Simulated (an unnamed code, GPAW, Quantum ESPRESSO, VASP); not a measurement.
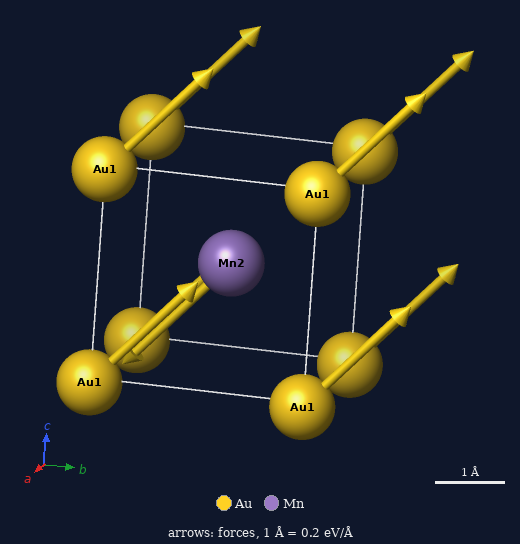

MnAu (2 atoms) with its atoms moved off their places at random, by some hundredths of an ångström. The arrows are the forces from unnamed-code LAPW (all-electron). The parent cell is a structure listed in the Materials Project. It needn't be the stable form of this composition.

```
Au Mn
1.0
     3.20776    0.00000    0.00000
     0.00000    3.20776    0.00000
     0.00000    0.00000    3.20776
Au Mn
1 1
Direct
  0.99936 0.99638 0.97845
  0.50045 0.51444 0.49863
```

The same cell was run in four programs or potential sets. Alike in all runs: functional PBE; k mesh 8 × 8 × 8 on the run's cell of 2 atoms; occupations fermi-dirac, width 0.05 eV; collinear spin, ferromagnetic start; no spin-orbit coupling. The table gives the Cartesian components of the force on Au1; with the net force removed, that on Mn2 is equal and opposite.

```tsv
program	Fx on Au1 (eV/Å)	Fy on Au1 (eV/Å)	Fz on Au1 (eV/Å)
unnamed-code LAPW (all-electron)	0.015	0.248	0.276
Quantum ESPRESSO (SSSP 1.3 efficiency)	0.015	0.247	0.274
GPAW (PAW data 1.2.1)	?	?	?
VASP (PBE potentials, release 64 Au, Mn_pv)	0.015	0.246	0.274
```

### What does GPAW (PAW data 1.2.1) give?

(0.016, 0.261, 0.291) eV/Å on Au1. The medians of the other rows are 0.015, 0.247, 0.274 eV/Å.

### How well do the programs agree?

The size of the force spans 0.369 to 0.392 eV/Å. Against the median force vectors, the rows deviate by 0.001 eV/Å rms as a rule, and GPAW (PAW data 1.2.1) most, by 0.021 eV/Å. With one functional throughout, the spread comes from potentials, basis sets and numerical settings, or from slightly different magnetic solutions. Deviations count direction as well as size.

Caveat: a cell with one magnetic atom can't hold antiferromagnetic order, which such compounds often take.

Cost of the runs:

|  | unnamed code | Quantum ESPRESSO | GPAW | VASP |
| --- | --- | --- | --- | --- |
| wall time | 5.5 min | – | – | – |
| run on | 2 threads | – | – | – |
| processor | Intel Xeon at 2.5 GHz (Skylake/Cascade Lake) | – | – | – |
| launch command | `dft run input.yaml --threads 2 --pin off --max-ram 6144MiB --backend cpu --events-out ev --progress --plain --runs-dir out` | `OMP_NUM_THREADS=1 mpirun -n 2 pw.x -nk 2 -in pw.in > pw.out` | `OMP_NUM_THREADS=1 python run.py` | `mpirun -np 1 vasp_std > vasp.out` |

Each time is that of a single run on a host shared with other jobs, which can slow it. A time includes anything else that the run computed. The unnamed code was a development build. The version of Quantum ESPRESSO was 7.5.
